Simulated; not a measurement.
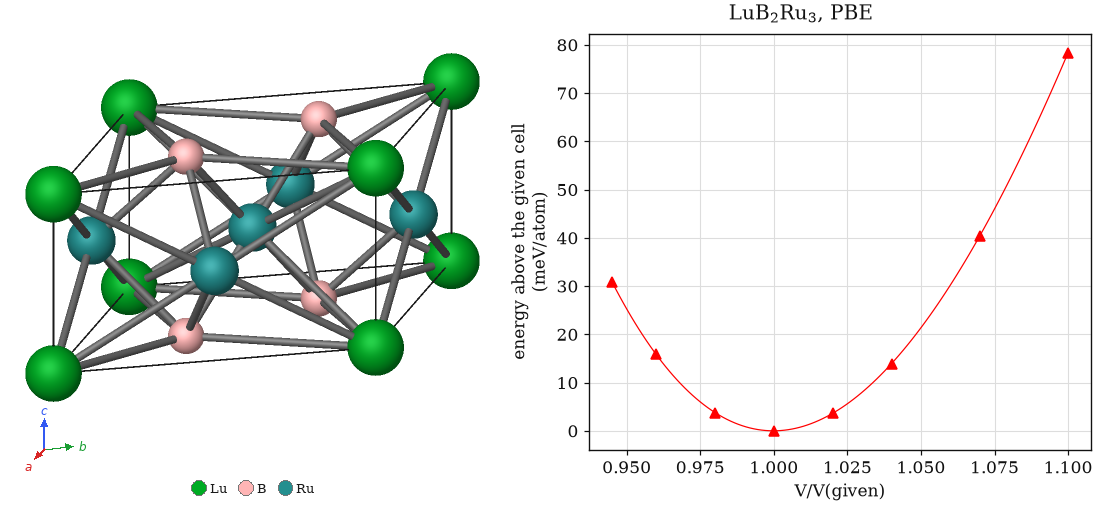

The picture above shows the energy above the given cell against V/V(given) for LuB₂Ru₃, space group P6/mmm (No. 191). The conventional cell is drawn beside the plot.

Cell as given: a = 5.472 Å, b = 5.472 Å, c = 3.019 Å, α = 90.00°, β = 90.00°, γ = 120.00°; 6 atoms.

Calculation: plane-wave density functional theory, PAW datasets, Gaussian smearing 0.05 eV: equation of state, the given cell scaled in volume with shape and atoms relaxed at each volume (as far as symmetry leaves them free); third-order Birch-Murnaghan fit. Level: PBE, no spin polarisation.

- PAW set: soft_2
- wave cutoff: 420 eV
- k mesh: 6×6×10

V(given) is 13.05 Å³/atom.

### What equilibrium volume and bulk modulus follow from the curve?

A third-order Birch–Murnaghan fit gives V0 = 13.05 Å³/atom, B0 = 228 GPa and B′ = 4.4.

### Is there a gap?

No, the levels on the k mesh show a metal at every point.

Wall time of the runs with 6 atoms in the input, where recorded: PBE fixed-volume relaxation (7 runs), 6.7 to 14 s each; PBE single point, 28 s. They ran on 4 threads of Arm Neoverse V1. Each time covers all that its run computed. The hosts were shared, so the times are rough. The program was a development build.
